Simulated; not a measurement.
# CdHgTe$_{2}$: single-point calculation

CdHgTe$_{2}$ (4 atoms in the cell), set up with DFT, PBEsol, plane waves, PAW.

The structure derives from a Materials Project entry.

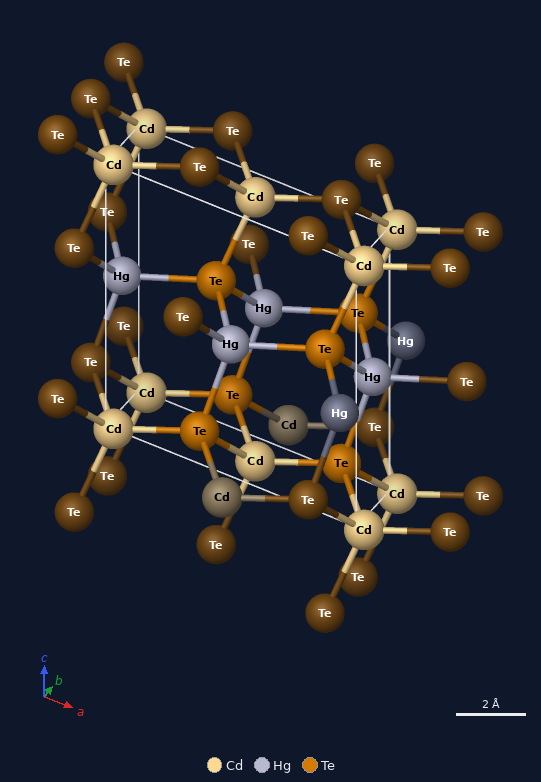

The structure (ball-and-stick view of the cell 2 times as large as that of the calculation, set on its symmetry axes, seen slightly off an axis; neighbours outside the cell are drawn fainter). Near neighbours in the crystal (not all of them lie inside the picture): Cd has 4 Te at 2.58 to 2.94 Å; Hg has 4 Te at 2.82 Å; Te has 1 Cd at 2.82 Å and 3 Hg at 2.82 Å; Te has 3 Cd at 2.58 to 2.94 Å and 1 Hg at 2.82 Å.

### Input
```yaml
crystal:
  lattice:
    - [2.2995083466, 1.3276217628, 7.4950129738]
    - [-2.2995083466, 1.3276217628, 7.4950129738]
    - [0.0, -2.655243526, 7.4950129737]
  atoms:
    - { symbol: Cd, position: [0.9683563071, 0.9683563071, 1.0625096296] }
    - { symbol: Hg, position: [0.499960314, 0.499960314, 0.499960314] }
    - { symbol: Te, position: [0.1248852261, 0.1248852261, 0.1248852261] }
    - { symbol: Te, position: [0.625413712, 0.625413712, 0.625413712] }
  symmetry: { detect: false }
basis:
  ecutwfc: 420
  xc_grid: 1
kpoints:
  mp_grid: { grid: [12, 12, 12] }
hamiltonian:
  xc: pbesol
scf:
  occupations: { method: gaussian, width: 0.15 }
  algorithm: direct_min
output:
  forces: true
  eigenvalues: true
  stress: true
```

Run as:
```bash
dft run input.yaml --threads 1 --pin off --max-ram 2560MiB --backend cpu --events-out ev --progress --plain --runs-dir out
```

### Output
```
basis.fft_grid_basis auto: the FFT boxes are laid along the combinations [[1, 0, -1], [0, 1, -1], [0, 0, 1]] of the cell's own vectors, 4.599, 4.599 and 7.951 Å long. The dense box has 32×32×54 points. Along the cell's own vectors, as sized, it would have 54×54×54, 2.85 times as many. basis.fft_grid_basis: typed keeps the cell's own vectors: state it where this run's energies or levels are differenced outside the engine with another run's, or held beside a run that keeps those vectors.
Engine: dft, x86_64-unknown-linux-gnu
Pseudopotentials: kind: paw
Pseudopotential: Cd, paw, valence charge 20, recommended cutoff 420 eV (normal), Cd.paw
Pseudopotential: Hg, paw, valence charge 20, recommended cutoff 420 eV (normal), Hg.paw
Pseudopotential: Te, paw, valence charge 16, recommended cutoff 420 eV (normal), Te.paw
Functional definition: PBEsol
  exchange = pbesol_x
  correlation = pbesol_c
Error: memory limit exceeded: the `scf loop` phase needs 10.72 GiB against the run's memory maximum of 2.50 GiB; largest carriers: free-energy minimisation 8.61 GiB, wavefunctions 1.53 GiB, unmodelled-tail allowance 0.28 GiB, plane-wave basis 0.14 GiB, non-local projections 0.07 GiB; non-local projections is the array of inner products of the pseudopotential's projectors with the orbitals, which an SCF loop keeps beside the orbitals for the next solve to start from, for a minimisation of the free energy, a PAW set's density build and a projected closing non-local energy to read, projectors by bands for every k-point of every spin channel, and up to twice that for orbitals of two components: no plan sheds it and a spill directory takes the orbitals, not it: fewer bands or k-points take less; wavefunction blocks cannot be spilled: direct minimisation (scf.algorithm: direct_min) keeps further sets of wavefunction blocks in memory
with nothing else changed it takes a maximum of at least 10.72 GiB, with nothing to spare, and 11.79 GiB leaves up to a tenth: --max-ram 11.79GiB where that set the maximum, else more of the term that did, and with no share typed, where 11.79 GiB is over 0.88 of the host's memory or its container's limit, a share of 0.88 or more that holds the maximum too (--max-ram-frac F), where one does; The budget is ten elevenths of this run's memory maximum, which was set by `override`, `--max-ram`. Only more of that lifts it, as far as the next of its terms, where there is one: `probe`, the memory found free on the host or within its container's limit (plus what this process already holds); `hard-limit-fraction`, `--max-ram-frac`'s share of the host's memory or its container's limit, at most the whole. Or run on fewer --threads (every phase holds memory for each worker), or reduce the deck (k-points, bands, cutoff, basis.xc_grid; a resume cannot: its deck is fixed); --dry-run prints the memory plan (there is none under scf.eigensolver.kind: dense, nor of a phonons: deck that is refused for the q-mesh of its integrals; under relax.cell it leaves out what runs after the relaxation; the manual's page Python interface lists what else it leaves out, under The engine at run.memory_plan())
```

### What the run reported

| quantity | value |
| --- | --- |
| outcome | refused by the program |
| space group (tolerance 0.01 Å) | Cm (8) |
| hardware | 1 thread of AMD EPYC (Zen 5), 64 GiB of memory available, shared host |

Settings chosen away from the usual ones: basis.xc_grid set to 1; crystal.symmetry set to {"detect": false}; scf.algorithm set to direct_min. The program refused the input: “memory limit exceeded: the `scf loop` phase needs 10.72 GiB against the run's memory maximum of 2.50 GiB; largest carriers: free-energy minimisation 8.61 GiB, wavefunctions 1.53 GiB, unmodelled-tail allowance 0.28 GiB, plane-wave basis 0.14 GiB, non-local projections 0.07 GiB …”

Cost: the run behind this (4 atoms in its input) lasted 2 s of wall time on one thread of AMD EPYC 9R45 (Zen 5). The machine was shared, and the program was a development build.
